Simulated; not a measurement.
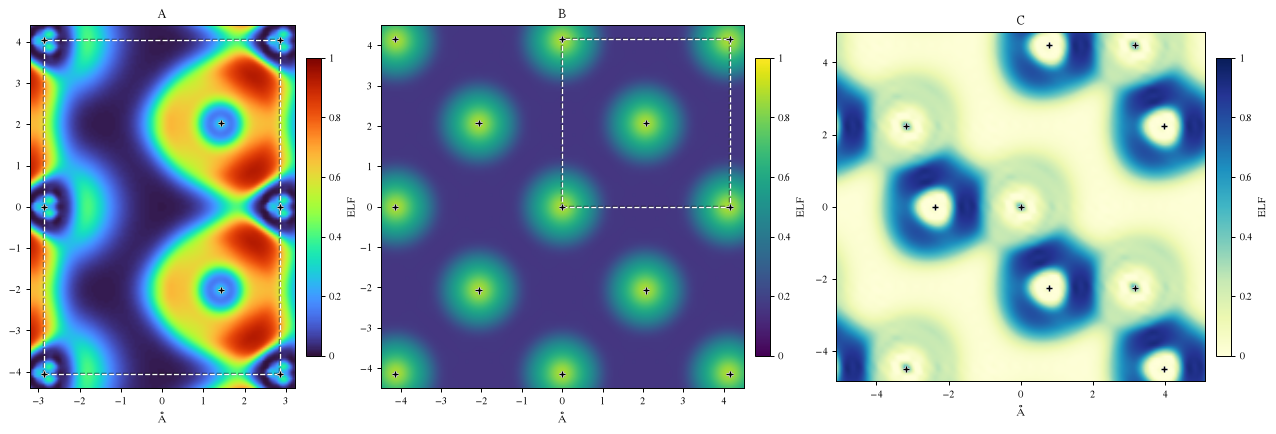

The ELF of 3 systems, each on a plane through atoms (crosses mark nuclei in the plane).

All numbers below come from an electronic-structure code, DFT PBE, scalar-relativistic, plane waves, PAW.

System 1: GaP, the (100) plane of the calculation cell. Space group F-43m; a cell that goes back to a database of computed crystals (as listed there, or changed since), not necessarily the ambient phase.

System 2: AlAs, the (101) plane of the conventional cell. Space group F-43m.

```
CELL_PARAMETERS angstrom
5.72834 0.00000 0.00000
0.00000 0.00000 -5.72834
0.00000 5.72834 0.00000
ATOMIC_POSITIONS crystal
Al 0.50000 0.50000 0.00000
Al 0.00000 0.50000 0.50000
Al 0.00000 0.00000 0.00000
Al 0.50000 0.00000 0.50000
As 0.75000 0.75000 0.25000
As 0.25000 0.75000 0.75000
As 0.25000 0.25000 0.25000
As 0.75000 0.25000 0.75000
```

System 3: Ag, the (001) plane of the conventional cell. Space group Fm-3m; a cell that goes back to a database of computed crystals (as listed there, or changed since), not necessarily the ambient phase; computed without spin polarisation.

Q: Which map belongs to which system?

A: Panel A is system 2, AlAs: the plane holds Al and As. Al–As (2.48 Å): the ELF peaks at about 0.90 between the atoms: localised, covalent bonding. Panel B is system 3, Ag: the plane holds Ag. Ag–Ag (2.93 Å): the ELF is about 0.15 at the midpoint; no localised pair shows between them. Panel C is system 1, GaP: the plane holds Ga and P. Ga–P (2.38 Å): the ELF peaks at about 0.95 in the valence shell of P, 0.7 Å from its nucleus, and is about 0.75 at the midpoint.

Wall time of the runs: PBE cell relaxation (2 runs), 4.8 to 11 s each on 1 to 4 threads; PBE single point (32 atoms), 13 s on 4 threads. They ran on various Arm Neoverse and Intel Xeon processors. Launch command of the longest: `dft run input.yaml --threads 4 --pin off --max-ram 8192MiB --backend cpu --events-out ev --progress --plain --runs-dir out`. This isn't a like-for-like benchmark. The hosts were shared, and the program was a development build.
